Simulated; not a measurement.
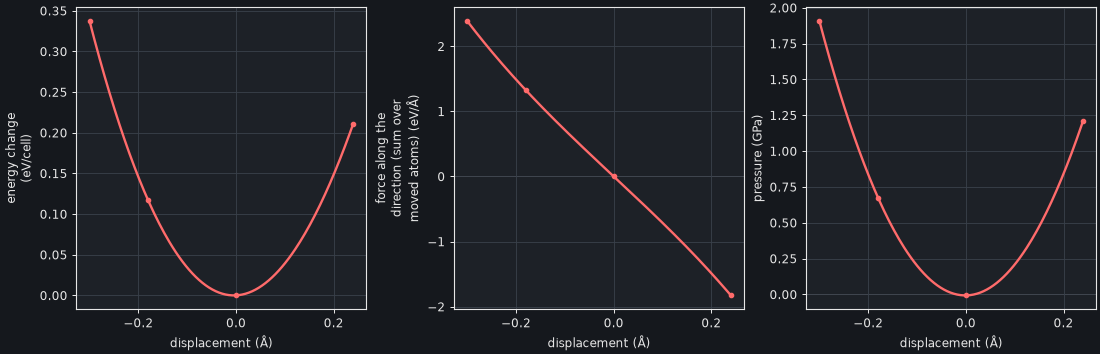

The picture above shows the energy change, force along the direction (sum over moved atoms) and pressure against displacement for AlCu₃, space group Pmmn (No. 59).

Structure:
```xyz
8
Lattice="4.1756 0.0000 0.0000 0.0000 5.1183 0.0000 0.0000 0.0000 4.4727" Properties=species:S:1:pos:R:3 pbc="T T T"
Al    0.0000    0.0000    2.9709
Al    2.0878    2.5592    1.5018
Cu    0.0000    2.5592    2.9882
Cu    2.0878    0.0000    1.4846
Cu    0.0000    1.2848    0.7331
Cu    0.0000    3.8335    0.7331
Cu    2.0878    1.2744    3.7396
Cu    2.0878    3.8440    3.7396
```

Method: one atom of a crystal moved along a line, all else fixed, by plane-wave density functional theory with PAW datasets, free energies less that of the undisturbed cell, pressure positive in compression; scalar-relativistic. Level: PBEsol, no spin polarisation.

- wave cutoff: 420 eV
- k mesh: 10×8×10
- occupations: Gaussian
- smearing width: 0.15 eV
- k shift: (0, 0, 0) (mesh steps)
- start: relaxed
- moved atom: 3
- direction: (0, 1, 0) (Cartesian unit vector)

Is the given structure stable along this path?

Yes: the energy rises on both sides of the starting structure, which is therefore a minimum along this path.

Read off the course of the force along the direction (sum over moved atoms).

It falls from 2.39 eV/Å at displacement −0.30 Å to −1.83 eV/Å at 0.24 Å, and changes sign near 0.00 Å.

Read off the course of the pressure.

It goes from 1.907 GPa at displacement −0.30 Å to 1.211 GPa at 0.24 Å, not monotonically, with a low of −0.007 GPa at 0.00 Å.

Cost: 4 of the runs behind this (PBEsol single point; inputs of 8 atoms) needed 34 s to 1.7 min of wall time each, on 2 threads of Intel Xeon Platinum 8375C (Ice Lake). Launch command: `dft run input.yaml --threads 2 --pin off --max-ram 5120MiB --backend cpu --events-out ev --progress --plain --runs-dir out`. The hosts were shared, so the times are rough. The program was a development build.
